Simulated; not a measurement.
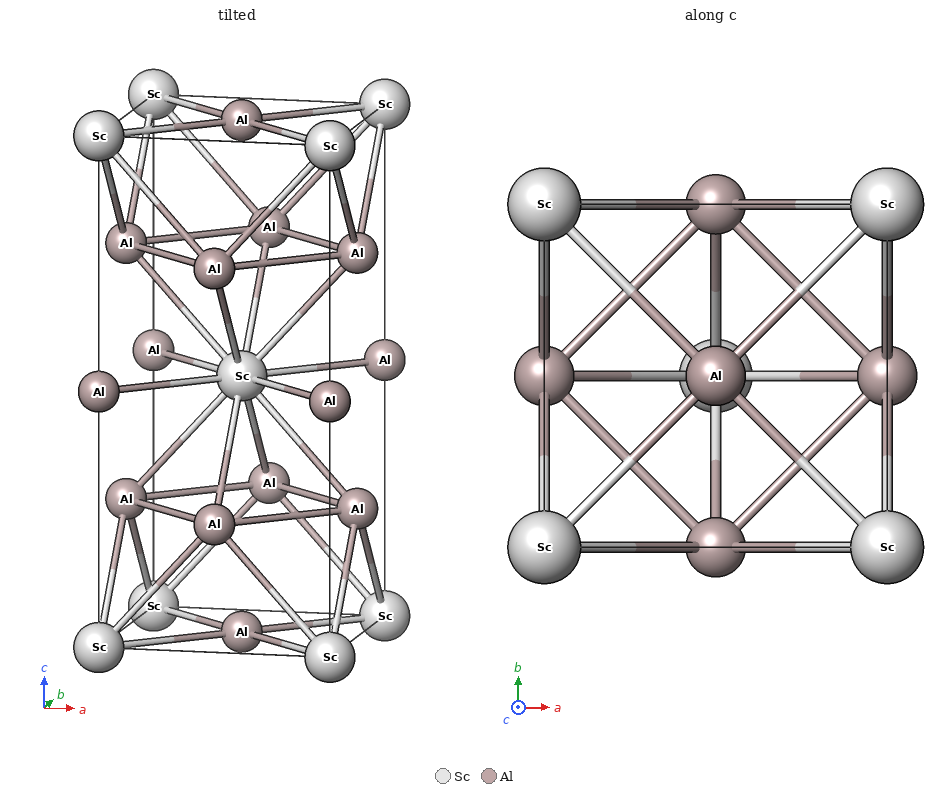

Crystal structure, ball-and-stick style, seen slightly off an axis and along the c axis. Lines trace the edges of the conventional unit cell. Cell: a = 3.99 Å, b = 3.99 Å, c = 8.74 Å, α = 90.00°, β = 90.00°, γ = 90.00°.

Origin of the cell: a structure listed in the Materials Project. Earlier steps of the study may have refined or changed the cell and positions. It was run through an electronic-structure code as a DFT input.

**State composition, symmetry and coordination.**

The stoichiometry is ScAl3. Space group I4/mmm (No. 139), lattice body-centred tetragonal. The cell comprises 2 formula units: 2 Sc, 6 Al. Numbers of contacts at bonding distance: Sc 12 and Al 4 to 8 (mean 6.7).

Run with DFT PBEsol, scalar-relativistic, plane waves, PAW and these settings: a 420 eV plane-wave basis, k-points about 0.16 Å⁻¹ apart, Gaussian smearing of 0.1 eV, no spin polarisation.

**What does the calculation say: metal or gapped?**

No gap: in this calculation bands cross the Fermi level.

**List the Bader charges.**

Sc +1.14 e; Al -0.41 to -0.32 e.

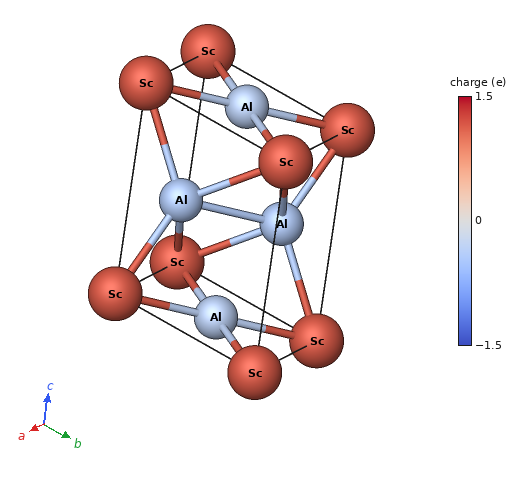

The atoms coloured by those charges. The run's cell of 4 atoms is drawn in a reduced setting, so axes and origin can differ from the first picture.

**Does the calculation find this structure at rest?**

Yes. All forces vanish to within 0.01 eV/Å. The pressure is 0.0 GPa, close to zero.

Time and hardware: the PBEsol single point behind this (4 atoms in its input) took 47 s on one thread of Intel Xeon 6975P-C (Granite Rapids), with a peak memory of 0.85 GiB. The command was `dft run input.yaml --threads 1 --pin off --max-ram 2560MiB --backend cpu --events-out ev --progress --plain --runs-dir out`. The host was shared, and the program was a development build.
